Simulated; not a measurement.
# SnS: under pressure

This session takes SnS and sets out to relax to small forces and stress and put it under pressure.

Method: DFT PBE, scalar-relativistic, plane waves, PAW.

2 further runs of the same task are left out: 2 set aside as unsound or not needed.

### 1 The system as given

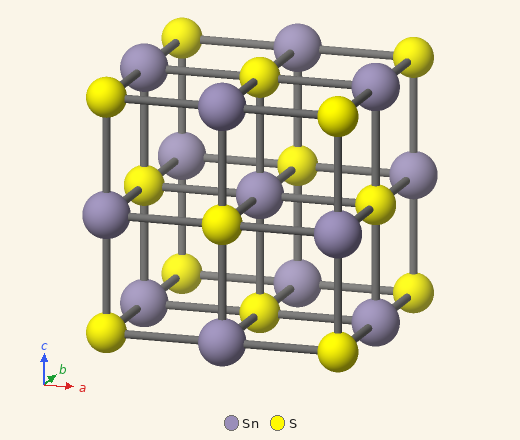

Start, viewed slightly off an axis; tin purple, sulfur yellow. Atoms on the faces are drawn again on the opposite ones. The cell drawn here is the conventional one.

Structure file:

```
Sn S
1.0
     0.00000    2.92515    2.92515
     2.92515    0.00000    2.92515
     2.92515    2.92515    0.00000
Sn S
1 1
Direct
  0.50000 0.50000 0.50000
  0.00000 0.00000 0.00000
```

It is the result of an earlier relaxation at this level (volume 25.03 Å³/atom; gap on the mesh: 0.46 eV).

### 2 Relaxing to 0.001 eV/Å

Response runs need a geometry at rest under their own mesh and occupations; hence this stricter relaxation.

Input file input.yaml:

```yaml
crystal:
  lattice:
    - [0.0, 2.9251539737, 2.9251539737]
    - [2.9251539737, 0.0, 2.9251539737]
    - [2.9251539737, 2.9251539737, 0.0]
  atoms:
    - { symbol: Sn, position: [0.5, 0.5, 0.5] }
    - { symbol: S, position: [0.0, 0.0, 0.0] }
basis:
  ecutwfc: 420
kpoints:
  mp_grid: { grid: [10, 10, 10] }
hamiltonian:
  xc: pbe
scf:
  occupations: { method: fixed }
output:
  forces: true
  stress: true
  eigenvalues: true
relax:
  adjacent_minimum: "off"
  f_tol: 0.001
  max_steps: 60
  cell: { stress_tol: 0.01 }
```

Started as:

```bash
dft run input.yaml --threads 1 --pin off --max-ram 3072MiB --backend cpu --events-out ev --progress --plain --runs-dir out
```

Standard output, shortened:

```text
Warning: RAYON_NUM_THREADS=1 ignored (pool sized by the plan → 1); use --threads N
[...]
Pseudopotentials: kind: paw
Pseudopotential: Sn, paw, valence charge 14, recommended cutoff 420 eV (normal), Sn.paw
Pseudopotential: S, paw, valence charge 6, recommended cutoff 420 eV (normal), S.paw
Functional definition: PBE
[...]
Crystal: 2 atoms, lattice volume = 50.058 Å³
Basis set: ecut = 420 eV, 941 PW (Γ), exchange–correlation on 60×60×60 points (8 copies of the dense FFT grid, shifted against one another)
Bands: 14, of which v1, the nominal top of the filled ones, is band 10 counted from 1 (9 counted from 0)
Symmetry: 48 space group operations
Space group: Fm-3m (ITA 225), of the structure as read, at distance tolerance 3.7e-5 Å
[...]
--- Band table (eV; the first three rows and the last of 47) ---
  k-point 0: bands = ["-13.3343", "-13.3343", "-13.3343", "-13.3248", "-13.3248", "-5.5065", "3.4163", "5.8099", "5.8099", "5.8099", "13.0337", "13.0337", "13.0337", "14.2965"]
[...]
--- Relaxed structure (3 steps of the walk, 3 accepted, 1 SCFs on fresh bases) ---
  F+E_penalty+E_count = -6927.09804640 eV   max|allowed force component| = 1.712e-29 eV/Å   (the final SCF, on the basis selected at the relaxed cell)
  cell:  # Å, volume = 50.0183 Å³
    - [-6.687675793175465e-35, 2.9243738566014117, 2.9243738566014117]
    - [2.9243738566014117, -3.8215290246716945e-35, 2.9243738566014117]
    - [2.9243738566014117, 2.9243738566014117, -1.0509204817847156e-34]
  atoms:
    - { symbol: Sn, position: [0.5, 0.5, 0.5] }
    - { symbol: S, position: [-1.7145909600810388e-37, 2.0360767652864816e-37, 2.893372245950766e-37] }
```

Run time: 8.6 s. Hardware: 1 thread of Arm Neoverse V1, shared host; peak memory 0.33 GiB.

The steps of the relaxation:

```csv
step,energy from step 1 (eV/cell),largest force component (eV/Å),pressure (GPa),volume (Å³)
1,0.0000,0.0000,-0.04,50.06
2,0.0000,0.0000,0.02,50.00
3,0.0000,0.0000,0.00,50.02
4,0.0000,0.0000,0.00,50.02
```

Step 1 is the start. Step 4 repeats the geometry before it on a plane-wave basis chosen anew for that cell, so its energy need not be comparable with the rows above.

Lengths and angles in the start's conventional setting:

|  | before | after | change |
| --- | --- | --- | --- |
| a (Å) | 5.850 | 5.849 | 0.0 % |
| b (Å) | 5.850 | 5.849 | 0.0 % |
| c (Å) | 5.850 | 5.849 | 0.0 % |
| volume (Å³/atom) | 25.03 | 25.01 | -0.1 % |
| shortest distance (Å) | 2.925 | 2.924 | 0.0 % |
| space group (0.01 Å) | Fm-3m | Fm-3m | same |

Forces and stress were held to the start's 48 operations: a distortion of lower symmetry was not tested.

### 3 Relaxing at 25 GPa

What is minimised here is the enthalpy; the energy can go up as the cell is squeezed.

input.yaml: that of step 2 with these lines changed.

```diff
@@ -2,5 +2,5 @@
   lattice:
-    - [0.0, 2.9251539737, 2.9251539737]
-    - [2.9251539737, 0.0, 2.9251539737]
-    - [2.9251539737, 2.9251539737, 0.0]
+    - [0.0, 2.9243738566, 2.9243738566]
+    - [2.9243738566, 0.0, 2.9243738566]
+    - [2.9243738566, 2.9243738566, 0.0]
   atoms:
@@ -24,2 +24,2 @@
   max_steps: 60
-  cell: { stress_tol: 0.01 }
+  cell: { stress_tol: 0.02, p_target: 25.0 }
```

Started as:

```bash
dft run input.yaml --threads 1 --pin off --max-ram 3072MiB --backend cpu --events-out ev --progress --plain --runs-dir out
```

Standard output:

```text
Warning: RAYON_NUM_THREADS=1 ignored (pool sized by the plan → 1); use --threads N
Engine: dft, aarch64-unknown-linux-gnu
[... 4 set-up lines as earlier in the session ...]
  parameter kappa = 0.804
  parameter beta = 0.06672455060314922
  exchange = pbe_x(kappa = kappa, mu = beta*pi^2/3)
  correlation = pbe_c(beta = beta)
Crystal: 2 atoms, lattice volume = 50.018 Å³
Basis set: ecut = 420 eV, 941 PW (Γ), exchange–correlation on 60×60×60 points (8 copies of the dense FFT grid, shifted against one another)
Bands: 14, of which v1, the nominal top of the filled ones, is band 10 counted from 1 (9 counted from 0)
[... 2 set-up lines as earlier in the session ...]
k-points: 47 of 1000
Non-local potential: Sn, projectors of the file, l = 0: 2, l = 1: 2, l = 2: 2, l = 3: 2
Non-local potential: S, projectors of the file, l = 0: 2, l = 1: 2, l = 2: 2
PAW form: soft (Blöchl's): semilocal exchange-correlation on the pseudo side does not see the compensation charge
PAW one-centre angular grid: Sn, 590 points (default); XC on 64 Gauss nodes
PAW one-centre angular grid: S, 110 points (default); XC on 64 Gauss nodes
Initial density: superposition of atomic densities (neutral atoms: chi_scale 0, normalization atom), corrected by the library's trained network
Initial wavefunctions: pseudopotential atomic-orbital guess
Functional: x = pbe(κ = 0.804, μ = 0.2195149727645171), c = pbe(β = 0.06672455060314922)
SCF iter   1: F=—  HF=-6927.099317 eV  |F-HF|=—  |Δ(HF+E_count)|=         —  Δρ=7.09e-4  dr2=3.08e-4  ethr=1.77e-3  ⟨swp⟩=4.8  Hψ=3226  notcnv=0  defer=71
preconditioner: auto → none  [insulator: Δε(μ)=0.463 eV  Ē_g=17.503 eV  n_scr=14 (ndim 8)  ℏωp=23.5 eV  f_vac=0.000  ε∞_Penn≈2.8]
SCF iter   2: F=—  HF=-6927.098010 eV  |F-HF|=—  |Δ(HF+E_count)|=   1.31e-3  Δρ=4.75e-4  dr2=7.39e-5  ethr=1.54e-6  ⟨swp⟩=2.8  Hψ=1681  notcnv=0  defer=85
SCF iter   3: F=—  HF=-6927.098029 eV  |F-HF|=—  |Δ(HF+E_count)|=   1.94e-5  Δρ=2.06e-4  dr2=1.34e-5  ethr=3.69e-7  ⟨swp⟩=2.5  Hψ=1152  notcnv=0  defer=78
SCF iter   4: F=—  HF=-6927.098047 eV  |F-HF|=—  |Δ(HF+E_count)|=   1.83e-5  Δρ=5.58e-5  dr2=1.94e-6  ethr=6.71e-8  ⟨swp⟩=2.0  Hψ=1125  notcnv=0  defer=93
SCF iter   5: F=—  HF=-6927.098047 eV  |F-HF|=—  |Δ(HF+E_count)|=   2.54e-7  Δρ=4.31e-5  dr2=1.04e-6  ethr=9.68e-9  ⟨swp⟩=1.0  Hψ=658  notcnv=0  defer=90
SCF iter   6: F=-6927.098046 eV  HF=-6927.098046 eV  |F-HF|=7.08e-10  |Δ(HF+E_count)|=   5.96e-7  Δρ=3.22e-6  dr2=4.90e-9  ethr=5.00e-10  ⟨swp⟩=6.3  Hψ=4006  notcnv=0
SCF 1 converged in 6 iterations: F = -6927.098046 eV  dr2 = 4.90e-9
relax step   1: F+E_penalty+E_count = -6927.09804639 eV  Δ(F+E_penalty+E_count) = +0.000e0 eV  max|allowed force component| = 7.862e-29 eV/Å  Δτ_max = 0.0000 Å  P = +0.000 GPa  Ω = 50.018 Å³  (6 SCF iters, dr2 threshold 1.00e-7 eV, accepted)
Crystal: 2 atoms, lattice volume = 43.054 Å³
Basis set: ecut = 420 eV, 869 PW (Γ), exchange–correlation on 60×60×60 points (8 copies of the dense FFT grid, shifted against one another)
Initial density: handed on by an earlier stage of this run
Initial wavefunctions: those handed on with the density
iter 1 solved again at ethr=4.99e-5 eV; its pass at ethr=3.10e-3 eV (dr2=9.97e-3 eV) is discarded
SCF iter   1: F=—  HF=-6926.890413 eV  |F-HF|=—  |Δ(HF+E_count)|=         —  Δρ=3.81e-3  dr2=9.46e-3  ethr=4.99e-5  ⟨swp⟩=2.0  Hψ=4106  notcnv=0  defer=64
preconditioner: auto → none  [insulator: Δε(μ)=0.344 eV  Ē_g=18.059 eV  n_scr=14 (ndim 8)  ℏωp=25.3 eV  f_vac=0.000  ε∞_Penn≈3.0]
SCF iter   2: F=—  HF=-6926.889264 eV  |F-HF|=—  |Δ(HF+E_count)|=   1.15e-3  Δρ=1.83e-3  dr2=1.71e-3  ethr=4.73e-5  ⟨swp⟩=2.9  Hψ=1163  notcnv=0  defer=86
SCF iter   3: F=—  HF=-6926.889369 eV  |F-HF|=—  |Δ(HF+E_count)|=   1.05e-4  Δρ=7.93e-4  dr2=3.43e-4  ethr=8.53e-6  ⟨swp⟩=2.0  Hψ=930  notcnv=0  defer=86
SCF iter   4: F=—  HF=-6926.889393 eV  |F-HF|=—  |Δ(HF+E_count)|=   2.38e-5  Δρ=1.07e-4  dr2=3.07e-6  ethr=1.71e-6  ⟨swp⟩=2.4  Hψ=942  notcnv=0  defer=86
SCF iter   5: F=—  HF=-6926.889403 eV  |F-HF|=—  |Δ(HF+E_count)|=   9.94e-6  Δρ=2.92e-5  dr2=2.06e-7  ethr=1.54e-8  ⟨swp⟩=2.5  Hψ=1040  notcnv=0
SCF iter   6: F=-6926.889403 eV  HF=-6926.889403 eV  |F-HF|=2.48e-9  |Δ(HF+E_count)|=   2.03e-7  Δρ=2.25e-6  dr2=1.15e-9  ethr=1.00e-9  ⟨swp⟩=6.9  Hψ=3527  notcnv=0
SCF 2 converged in 6 iterations: F = -6926.889403 eV  dr2 = 1.15e-9
relax step   2: F+E_penalty+E_count = -6926.88940280 eV  Δ(F+E_penalty+E_count) = +2.086e-1 eV  max|allowed force component| = 2.567e-29 eV/Å  Δτ_max = 0.0000 Å  P = +10.924 GPa  Ω = 43.054 Å³  energy of the carried Pulay correction = +1.082e-3 eV  (6 SCF iters, dr2 threshold 2.00e-7 eV, accepted)
Crystal: 2 atoms, lattice volume = 36.768 Å³
Basis set: ecut = 420 eV, 725 PW (Γ), exchange–correlation on 60×60×60 points (8 copies of the dense FFT grid, shifted against one another)
iter 1 solved again at ethr=3.33e-5 eV; its pass at ethr=3.10e-3 eV (dr2=6.65e-3 eV) is discarded
SCF iter   1: F=—  HF=-6926.119433 eV  |F-HF|=—  |Δ(HF+E_count)|=         —  Δρ=4.41e-3  dr2=6.24e-3  ethr=3.33e-5  ⟨swp⟩=2.0  Hψ=4200  notcnv=0  defer=82
preconditioner: auto → none  [insulator: Δε(μ)=0.031 eV  Ē_g=18.652 eV  n_scr=14 (ndim 8)  ℏωp=27.4 eV  f_vac=0.000  ε∞_Penn≈3.2]
SCF iter   2: F=—  HF=-6926.119951 eV  |F-HF|=—  |Δ(HF+E_count)|=   5.18e-4  Δρ=2.13e-3  dr2=1.30e-3  ethr=3.12e-5  ⟨swp⟩=2.0  Hψ=755  notcnv=0  defer=91
SCF iter   3: F=—  HF=-6926.120437 eV  |F-HF|=—  |Δ(HF+E_count)|=   4.85e-4  Δρ=6.58e-4  dr2=2.03e-4  ethr=6.48e-6  ⟨swp⟩=2.3  Hψ=928  notcnv=0  defer=91
SCF iter   4: F=—  HF=-6926.120376 eV  |F-HF|=—  |Δ(HF+E_count)|=   6.10e-5  Δρ=9.79e-5  dr2=2.11e-6  ethr=1.02e-6  ⟨swp⟩=2.7  Hψ=1143  notcnv=0  defer=89
SCF iter   5: F=—  HF=-6926.120371 eV  |F-HF|=—  |Δ(HF+E_count)|=   4.63e-6  Δρ=3.08e-5  dr2=1.43e-7  ethr=1.00e-9  ⟨swp⟩=7.0  Hψ=3682  notcnv=0
SCF iter   6: F=-6926.120371 eV  HF=-6926.120371 eV  |F-HF|=1.91e-9  |Δ(HF+E_count)|=   8.39e-8  Δρ=2.81e-6  dr2=1.65e-9  ethr=7.17e-10  ⟨swp⟩=3.1  Hψ=2502  notcnv=0
SCF 3 converged in 6 iterations: F = -6926.120371 eV  dr2 = 1.65e-9
relax step   3: F+E_penalty+E_count = -6926.12037118 eV  Δ(F+E_penalty+E_count) = +7.690e-1 eV  max|allowed force component| = 1.193e-29 eV/Å  Δτ_max = 0.0000 Å  P = +30.548 GPa  Ω = 36.768 Å³  energy of the carried Pulay correction = +2.208e-3 eV  (6 SCF iters, dr2 threshold 2.00e-7 eV, accepted)
Crystal: 2 atoms, lattice volume = 38.422 Å³
Basis set: ecut = 420 eV, 749 PW (Γ), exchange–correlation on 60×60×60 points (8 copies of the dense FFT grid, shifted against one another)
iter 1 solved again at ethr=2.70e-6 eV; its pass at ethr=3.10e-3 eV (dr2=5.40e-4 eV) is discarded
SCF iter   1: F=—  HF=-6926.400635 eV  |F-HF|=—  |Δ(HF+E_count)|=         —  Δρ=1.31e-3  dr2=4.93e-4  ethr=2.70e-6  ⟨swp⟩=2.1  Hψ=4185  notcnv=0  defer=85
preconditioner: auto → none  [insulator: Δε(μ)=0.020 eV  Ē_g=18.446 eV  n_scr=14 (ndim 8)  ℏωp=26.8 eV  f_vac=0.000  ε∞_Penn≈3.1]
SCF iter   2: F=—  HF=-6926.400755 eV  |F-HF|=—  |Δ(HF+E_count)|=   1.20e-4  Δρ=6.52e-4  dr2=1.15e-4  ethr=2.46e-6  ⟨swp⟩=1.0  Hψ=658  notcnv=0  defer=69
SCF iter   3: F=—  HF=-6926.400813 eV  |F-HF|=—  |Δ(HF+E_count)|=   5.78e-5  Δρ=1.01e-4  dr2=4.18e-6  ethr=5.75e-7  ⟨swp⟩=2.1  Hψ=850  notcnv=0  defer=20
SCF iter   4: F=—  HF=-6926.400812 eV  |F-HF|=—  |Δ(HF+E_count)|=   6.39e-7  Δρ=2.55e-5  dr2=3.36e-7  ethr=2.09e-8  ⟨swp⟩=2.1  Hψ=1099  notcnv=0  defer=34
SCF iter   5: F=-6926.400812 eV  HF=-6926.400812 eV  |F-HF|=9.50e-9  |Δ(HF+E_count)|=   4.91e-8  Δρ=7.48e-6  dr2=8.57e-9  ethr=1.00e-9  ⟨swp⟩=7.6  Hψ=3655  notcnv=0
SCF 4 converged in 5 iterations: F = -6926.400812 eV  dr2 = 8.57e-9
relax step   4: F+E_penalty+E_count = -6926.40081237 eV  Δ(F+E_penalty+E_count) = -2.804e-1 eV  max|allowed force component| = 1.370e-28 eV/Å  Δτ_max = 0.0000 Å  P = +24.028 GPa  Ω = 38.422 Å³  energy of the carried Pulay correction = +1.896e-3 eV  (5 SCF iters, dr2 threshold 2.00e-7 eV, accepted)
Crystal: 2 atoms, lattice volume = 38.166 Å³
iter 1 solved again at ethr=1.27e-7 eV; its pass at ethr=3.10e-3 eV (dr2=2.55e-5 eV) is discarded
SCF iter   1: F=—  HF=-6926.361724 eV  |F-HF|=—  |Δ(HF+E_count)|=         —  Δρ=1.91e-4  dr2=1.13e-5  ethr=1.27e-7  ⟨swp⟩=2.7  Hψ=3812  notcnv=0  defer=89
preconditioner: auto → none  [insulator: Δε(μ)=0.006 eV  Ē_g=18.480 eV  n_scr=14 (ndim 8)  ℏωp=26.9 eV  f_vac=0.000  ε∞_Penn≈3.1]
SCF iter   2: F=—  HF=-6926.361725 eV  |F-HF|=—  |Δ(HF+E_count)|=   4.17e-7  Δρ=9.40e-5  dr2=2.52e-6  ethr=5.63e-8  ⟨swp⟩=1.0  Hψ=658  notcnv=0  defer=89
SCF iter   3: F=—  HF=-6926.361726 eV  |F-HF|=—  |Δ(HF+E_count)|=   1.07e-6  Δρ=2.11e-5  dr2=2.04e-7  ethr=1.26e-8  ⟨swp⟩=2.4  Hψ=888  notcnv=0  defer=88
SCF iter   4: F=-6926.361726 eV  HF=-6926.361726 eV  |F-HF|=1.95e-9  |Δ(HF+E_count)|=   6.58e-8  Δρ=3.77e-6  dr2=4.86e-9  ethr=1.00e-9  ⟨swp⟩=8.2  Hψ=3631  notcnv=0
SCF 5 converged in 4 iterations: F = -6926.361726 eV  dr2 = 4.86e-9
relax step   5: F+E_penalty+E_count = -6926.36172573 eV  Δ(F+E_penalty+E_count) = +3.909e-2 eV  max|allowed force component| = 3.277e-29 eV/Å  Δτ_max = 0.0000 Å  P = +24.964 GPa  Ω = 38.166 Å³  energy of the carried Pulay correction = +1.943e-3 eV  (4 SCF iters, dr2 threshold 2.00e-7 eV, accepted)
Crystal: 2 atoms, lattice volume = 38.156 Å³
iter 1 solved again at ethr=1.79e-10 eV; its pass at ethr=3.10e-3 eV (dr2=3.58e-8 eV) is discarded
SCF iter   1: F=—  HF=-6926.360192 eV  |F-HF|=—  |Δ(HF+E_count)|=         —  Δρ=9.54e-6  dr2=2.19e-8  ethr=1.79e-10  ⟨swp⟩=2.7  Hψ=3714  notcnv=0
preconditioner: auto → none  [insulator: Δε(μ)=0.005 eV  Ē_g=18.480 eV  n_scr=14 (ndim 8)  ℏωp=26.9 eV  f_vac=0.000  ε∞_Penn≈3.1]
SCF iter   2: F=—  HF=-6926.360190 eV  |F-HF|=—  |Δ(HF+E_count)|=   1.48e-6  Δρ=4.93e-6  dr2=5.32e-9  ethr=1.10e-10  ⟨swp⟩=1.1  Hψ=668  notcnv=0
SCF iter   3: F=-6926.360190 eV  HF=-6926.360190 eV  |F-HF|=7.85e-10  |Δ(HF+E_count)|=   4.37e-9  Δρ=1.24e-6  dr2=1.02e-9  ethr=1.65e-11  ⟨swp⟩=5.8  Hψ=3030  notcnv=0
SCF 6 converged in 3 iterations: F = -6926.360190 eV  dr2 = 1.02e-9
relax step   6: F+E_penalty+E_count = -6926.36019013 eV  Δ(F+E_penalty+E_count) = +1.536e-3 eV  max|allowed force component| = 1.936e-29 eV/Å  Δτ_max = 0.0000 Å  P = +25.000 GPa  Ω = 38.156 Å³  energy of the carried Pulay correction = +1.945e-3 eV  (3 SCF iters, dr2 threshold 3.29e-9 eV, accepted)
Basis set: ecut = 420 eV, 725 PW (Γ), exchange–correlation on 54×54×54 points (8 copies of the dense FFT grid, shifted against one another)
Initial wavefunctions: pseudopotential atomic-orbital guess (no wavefunctions were taken with the density)
iter 1 solved again at ethr=4.03e-7 eV; its pass at ethr=3.10e-3 eV (dr2=8.05e-5 eV) is discarded
SCF iter   1: F=—  HF=-6926.358259 eV  |F-HF|=—  |Δ(HF+E_count)|=         —  Δρ=2.07e-4  dr2=2.02e-6  ethr=4.03e-7  ⟨swp⟩=2.5  Hψ=4881  notcnv=0  defer=85
preconditioner: auto → none  [insulator: Δε(μ)=0.005 eV  Ē_g=18.481 eV  n_scr=14 (ndim 8)  ℏωp=26.9 eV  f_vac=0.000  ε∞_Penn≈3.1]
SCF iter   2: F=—  HF=-6926.358261 eV  |F-HF|=—  |Δ(HF+E_count)|=   2.92e-6  Δρ=1.01e-4  dr2=4.86e-7  ethr=1.01e-8  ⟨swp⟩=2.1  Hψ=1115  notcnv=0  defer=73
SCF iter   3: F=—  HF=-6926.358263 eV  |F-HF|=—  |Δ(HF+E_count)|=   1.89e-6  Δρ=1.62e-5  dr2=1.46e-8  ethr=2.43e-9  ⟨swp⟩=2.0  Hψ=893  notcnv=0  defer=74
SCF iter   4: F=—  HF=-6926.358263 eV  |F-HF|=—  |Δ(HF+E_count)|=   5.85e-8  Δρ=2.73e-6  dr2=2.24e-9  ethr=7.32e-11  ⟨swp⟩=2.0  Hψ=1128  notcnv=0  defer=74
SCF iter   5: F=—  HF=-6926.358263 eV  |F-HF|=—  |Δ(HF+E_count)|=  6.18e-11  Δρ=8.97e-7  dr2=3.16e-10  ethr=1.12e-11  ⟨swp⟩=2.2  Hψ=947  notcnv=0  defer=74
SCF iter   6: F=—  HF=-6926.358263 eV  |F-HF|=—  |Δ(HF+E_count)|=  3.64e-11  Δρ=2.20e-7  dr2=1.64e-11  ethr=1.58e-12  ⟨swp⟩=2.0  Hψ=784  notcnv=0  defer=74
SCF iter   7: F=-6926.358263 eV  HF=-6926.358263 eV  |F-HF|=9.09e-13  |Δ(HF+E_count)|=  1.82e-12  Δρ=3.27e-8  dr2=2.66e-13  ethr=1.00e-12  ⟨swp⟩=8.4  Hψ=3709  notcnv=0
SCF 7 converged in 7 iterations: F = -6926.358263 eV  dr2 = 2.66e-13
relax step   7: F+E_penalty+E_count = -6926.35826340 eV  Δ(F+E_penalty+E_count) = +1.927e-3 eV  max|allowed force component| = 1.477e-29 eV/Å  Δτ_max = 0.0000 Å  P = +24.994 GPa  Ω = 38.156 Å³  stress off target by 5.75e-3 GPa  SCF on the basis re-selected at this cell (its energy is not comparable with the rows above)  (7 SCF iters)
basis re-selected at this cell: Δ(F+E_penalty+E_count) = +1.927e-3 eV, ΔP = -0.006 GPa vs the last step (what re-selecting the basis moved, of the pressure what is left beyond the Pulay correction that the steps carried, after the strain that the cell walked since its last selection, with what the two solves' SCF thresholds leave and, on support functions, any second-order correction that the steps lacked; it is no measure of the basis error at this ecutwfc). The dense FFT grid was sized anew with the basis: this SCF ran on 27×27×27 points, the steps before it on 30×30×30, so part of this shift can come from that change (see relax.cell in the input reference). This SCF's stress stands 5.75e-3 GPa from its target on what of the cell is left free (relax.cell.stress_tol is 2.00e-2 GPa) and its largest allowed force component is 1.48e-29 eV/Å (relax.f_tol is 1.00e-3 eV/Å): within both
SCF converged after 7 iterations
Free energy (F): -6926.358263 eV
Harris-Foulkes:  -6926.358263 eV  (|F-HF|=9.09e-13)
Internal energy: -6926.358263 eV  (E = F + TS)
E sigma→0 (E₀):  -6926.358263 eV
Fermi energy:    13.107756 eV
--- Per-component energies (eV) ---
  E_band       = -33.956171
  E_kinetic    = 299.666467
  E_local      = -864.491727  (includes V_loc(G=0)·N_el)
  E_nonlocal   = -3.341410
  E_hartree    = 539.218551
  E_xc         = -483.802214
  E_vxc        = -188.659088  (∫ρ·V_xc dr)
  E_paw        = -4733.914548  (= ΣΔE_a)
  E_vpaw       = -355.567518  (= ΣTr[D̂ρ^β])
  E_aug_tail   = 0.000001  (compensation charges beyond the density's cutoff)
  E_ewald      = -1679.693383
  E_smearing   = -0.000000  (= −TS)
  E_closure    = -0.000000  (closes the sum)
  Σ components = -6926.358263   (vs F -6926.358263, Δ=0.00e0)
--- Forces (eV/Å), atoms counted from 1 ---
  atom   1  Sn     0.00000000    -0.00000000     0.00000000
  atom   2  S     -0.00000000     0.00000000    -0.00000000
  max |Σ_I F_I| component: 2.94e-29 eV/Å
--- Stress (GPa, compression-positive) ---
       24.994246       0.000000      -0.000000
        0.000000      24.994246       0.000000
       -0.000000       0.000000      24.994246
  P = ⅓ Tr σ = 24.9942 GPa (249.942 kbar)
--- Band table (eV; the first three rows and the last of 47) ---
  k-point 0: bands = ["-9.1962", "-9.1962", "-9.1931", "-9.1931", "-9.1931", "-3.5835", "8.8230", "9.0702", "9.0702", "9.0702", "18.0048", "18.0048", "18.0048", "18.5949"]
  k-point 1: bands = ["-9.1991", "-9.1991", "-9.1926", "-9.1885", "-9.1885", "-3.4662", "7.3566", "9.0872", "9.0872", "10.4024", "16.9333", "17.3286", "17.3286", "18.4979"]
  k-point 2: bands = ["-9.2077", "-9.2077", "-9.1916", "-9.1755", "-9.1755", "-3.1271", "5.7649", "9.1430", "9.1430", "11.5415", "15.7403", "15.9441", "15.9441", "18.9510"]
  k-point 46: bands = ["-9.2995", "-9.1906", "-9.1900", "-9.1590", "-9.1230", "-1.0368", "4.7280", "5.4000", "6.1344", "11.0843", "15.1875", "16.3667", "17.8513", "20.7651"]
--- Relaxed structure (6 steps of the walk, 6 accepted, 1 SCFs on fresh bases) ---
  F+E_penalty+E_count = -6926.35826340 eV   max|allowed force component| = 1.477e-29 eV/Å   (the final SCF, on the basis selected at the relaxed cell)
  cell:  # Å, volume = 38.1564 Å³
    - [1.8948414569855155e-33, 2.6720571725043616, 2.6720571725043616]
    - [2.6720571725043616, 5.095373807648777e-35, 2.6720571725043616]
    - [2.6720571725043616, 2.6720571725043616, 1.4267041692107651e-33]
  atoms:
    - { symbol: Sn, position: [0.5, 0.5, 0.5] }
    - { symbol: S, position: [3.0733666468526103e-34, -7.244364239012027e-34, -3.731945214035674e-34] }
```

Wall time 15 s (1 thread of Arm Neoverse V1, shared host); peak memory 0.33 GiB.

Step by step:

| step | energy from step 1 (eV/cell) | largest force component (eV/Å) | pressure (GPa) | volume (Å³) |
| --- | --- | --- | --- | --- |
| 1 | 0.0000 | 0.0000 | 0.00 | 50.02 |
| 2 | 0.2086 | 0.0000 | 10.92 | 43.05 |
| 3 | 0.9777 | 0.0000 | 30.55 | 36.77 |
| 4 | 0.6972 | 0.0000 | 24.03 | 38.42 |
| 5 | 0.7363 | 0.0000 | 24.96 | 38.17 |
| 6 | 0.7379 | 0.0000 | 25.00 | 38.16 |
| 7 | 0.7398 | 0.0000 | 24.99 | 38.16 |

Step 1 is the start. Step 7 repeats the geometry before it on a plane-wave basis chosen anew for that cell, so its energy need not be comparable with the rows above.

Lengths and angles in the start's conventional setting:

«Before» is this run's own start.

|  | before | after | change |
| --- | --- | --- | --- |
| a (Å) | 5.849 | 5.344 | -8.6 % |
| b (Å) | 5.849 | 5.344 | -8.6 % |
| c (Å) | 5.849 | 5.344 | -8.6 % |
| volume (Å³/atom) | 25.01 | 19.08 | -23.7 % |
| shortest distance (Å) | 2.924 | 2.672 | -8.6 % |
| space group (0.01 Å) | Fm-3m | Fm-3m | same |

Forces and stress were held to the start's 48 operations: a distortion of lower symmetry was not tested.

(Continued in part 2 of 2.)
